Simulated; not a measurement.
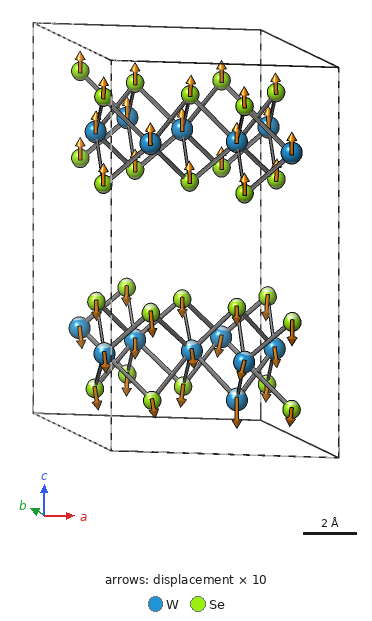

A relaxation of a defect cell of composition W₅Se₉ (cell charge +1). The starting structure is drawn faded, the final one solid; orange arrows show the displacements, magnified 10 times.

A ball-and-stick model of the cell of the calculation, seen slightly off an axis.

Case: W on a Se site (f), charge +1, atoms relaxed at the host's cell.

Method: DFT PBE, scalar-relativistic, plane waves, PAW. Settings: plane-wave cutoff 420 eV; k-point mesh 2 × 2 × 2; occupations gaussian; smearing width 0.01 eV; collinear spin; atoms relaxed in a fixed cell; force threshold 0.025 eV/Å; at most 45 steps.

What happened in the run?

Answer. The atom that moves furthest is a W atom (0.12 Å along −c). Largest moves by element: W 0.12 Å, Se 0.11 Å. The cell stays as it was. Among the contacts that change: W–W 2.533 → 2.560 Å, Se–W 2.595 → 2.584 Å, Se–W 2.556 → 2.550 Å, Se–W 2.573 → 2.579 Å. The energy falls by 38.2 meV per cell of the calculation in 3 accepted moves (5 points after the start). Largest force component: 0.55 eV/Å at the start, 0.0023 eV/Å at the end. The line search rejected the trial steps at points 1, 4 of the run, counted from 0. The run took 7.4 min on 4 threads of Oxide Virtual Turin-like Processor (Zen 5), on a shared host, peak memory 6.9 GiB.

Limits of the set-up: the cell is charged, on a uniform background, and energies carry no finite-size correction.
